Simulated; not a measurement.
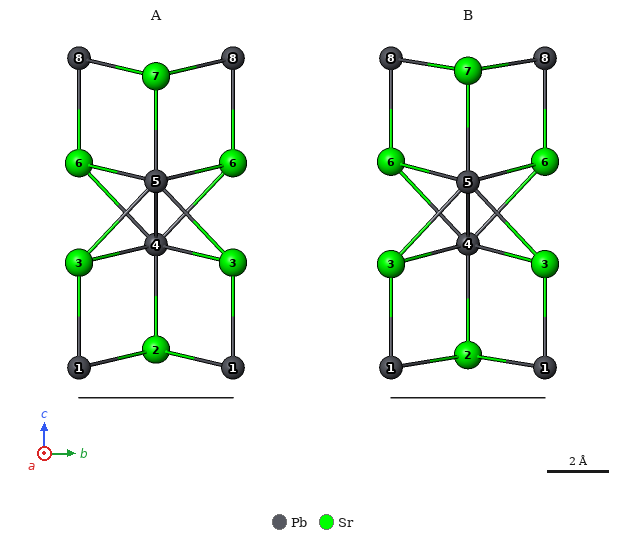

Two geometries of a slab of composition SrPb (cut from the Cmcm phase), drawn at one scale. One is the start of a relaxation, the other its converged end. The picture is a ball-and-stick view of the cell of the calculation, outlined in the plane, without the vacuum, seen along the a axis.

These are results of DFT PBE, scalar-relativistic, plane waves, PAW, not measurements. Set-up: plane-wave cutoff 420 eV; k-point mesh 8 × 7 × 1; occupations gaussian; smearing width 0.1 eV; no spin polarisation; dipole correction; atoms relaxed in a fixed cell; force threshold 0.02 eV/Å; at most 60 steps.

Which of the two is the end point?

Answer. Structure B is the relaxed one. Case: (0 1 0) slab, atoms relaxed. The slab is the (0 1 0) face of SrPb. Over 3 accepted moves (4 points after the start) the energy falls by 41.1 meV per cell of the calculation. The largest force component goes from 0.23 to 0.0058 eV/Å. 1 step only repeated the SCF at the same geometry. The largest moves relative to the layer's centre, 0.18 Å, are those of Sr2 and Sr7. Sr7 goes along the normal (+c). Largest moves by element: Sr 0.18 Å, Pb 0.02 Å. The lattice vectors keep their values. Among the contacts that change: Pb5–Sr7 3.498 → 3.706 Å, Pb1–Sr3 3.498 → 3.445 Å, Pb4–Pb5 3.156 → 3.124 Å, Pb1–Sr2 3.529 → 3.502 Å. Among the angles between lasting bonds that change: Pb8–Sr7–Pb8 160.3° → 166.4°, Sr7–Pb8–Sr7 160.3° → 166.4°, Sr6–Pb8–Sr7 80.1° → 83.2°. The run took of the order of 7 core-minutes on a shared host.
